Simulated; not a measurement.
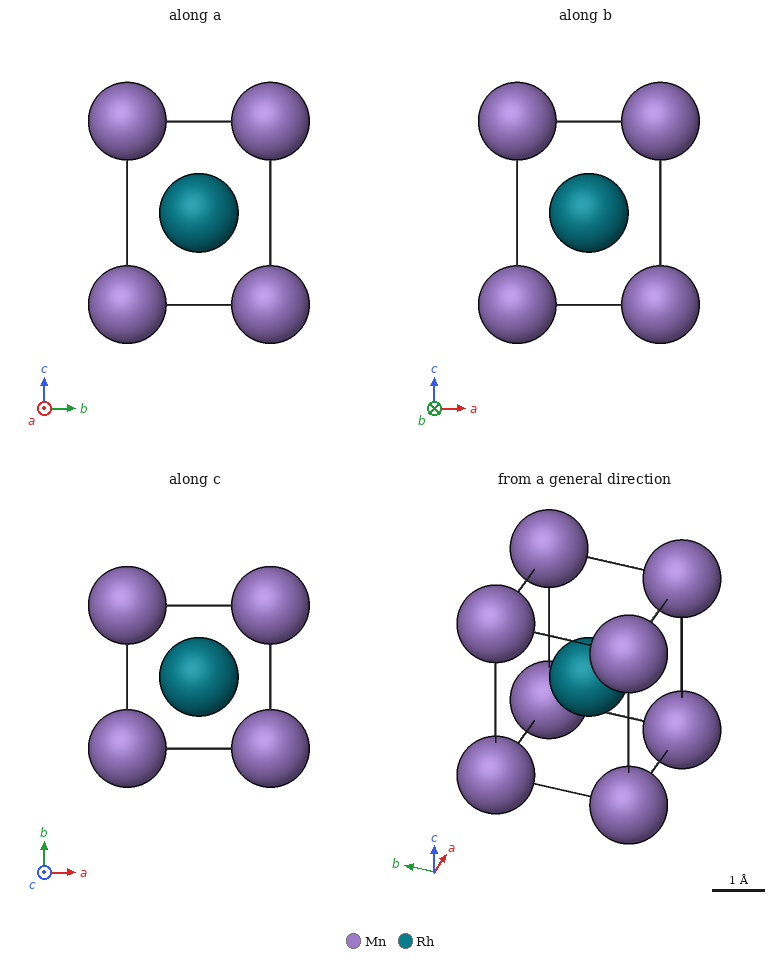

This spheres-only model is shown along the a axis, along the b axis, along the c axis and from a general direction. Thin lines show the conventional unit cell, with boundary atoms drawn in all their periodic places.

### What composition does the cell have?

MnRh. The cell holds 1 Mn, 1 Rh, counting shared atoms by their share.

### What lattice type does the structure have?

Primitive tetragonal.

### What is the Hermann-Mauguin symbol of the space group?

P4/mmm (No. 123), with Mn on 1a and Rh on 1d.

### What is the name of this structure type?

CuAu (L1₀) type.

Source of the structure: a structure as deposited in the Crystallography Open Database. Earlier steps of the study may have refined or changed the cell and positions. It went into a calculation with the program.

The run behind this (2 atoms in its input) needed 20 s on 2 threads of AMD EPYC 9R45 (Zen 5), with a peak memory of 0.62 GiB. The host was shared, so the time is rough. The program was a development build.
